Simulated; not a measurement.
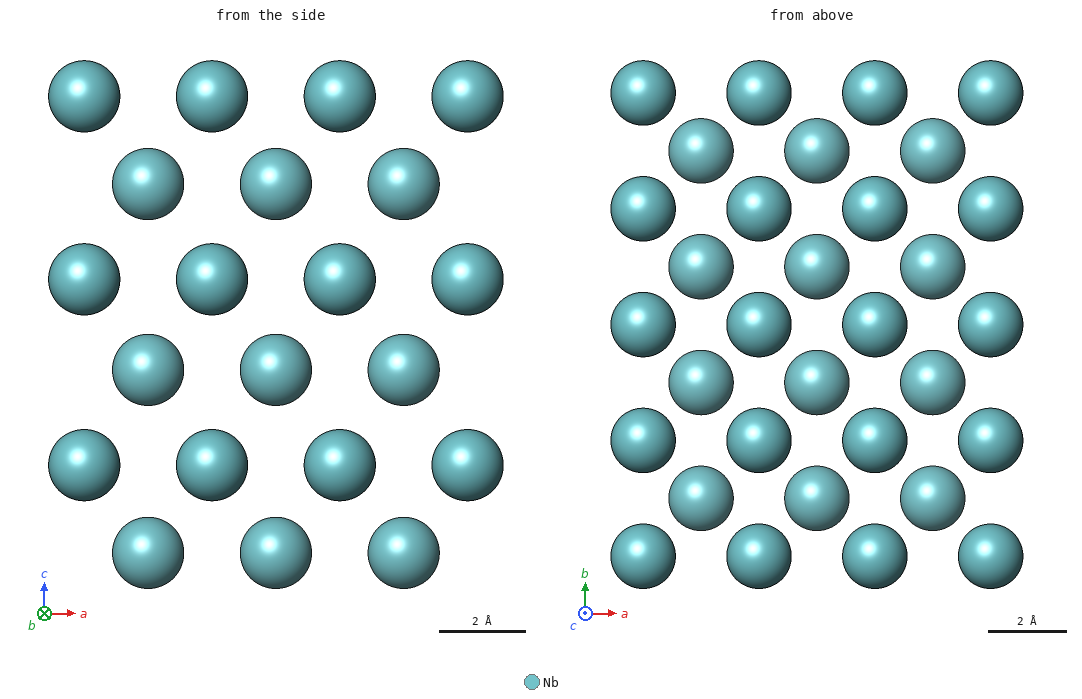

A spheres-only picture of a periodic slab, seen from the side and from above. The surface normal points up in side views; the vacuum is left out. 3×4 cells are drawn in the plane, with atoms at the edges repeated.

The cell holds 6 Nb. The slab was cut from bulk Nb (Fm-3m).

> What is the slab's thickness, atom centre to atom centre?

About 11 Å from the lowest to the highest atom.

> What is the stacking of atomic planes, top to bottom?

Six planes: Nb / Nb / Nb / Nb / Nb / Nb.

> Index the surface.

(1 0 0).

Run with DFT r2SCAN, scalar-relativistic, plane waves, PAW and these settings: wavefunction cutoff 500 eV, a 12×12×1 sampling of the Brillouin zone, Gaussian smearing of 0.1 eV, no spin polarisation.

> Work functions?

4.42 eV on both faces.

Origin of the cell: a structure as deposited in the Crystallography Open Database, from which, or from its relaxed cell, a slab was cut. The atoms were relaxed in a fixed cell with DFT r2SCAN, scalar-relativistic, plane waves, PAW.

Time and hardware: the r2SCAN relaxation behind this (6 atoms in its input) took 6.4 min of wall time on one thread (processor not recorded). The command was `dft run input.yaml --threads 1 --pin off --max-ram 3072MiB --backend cpu --events-out ev --progress --plain --runs-dir out`. The program was a development build.
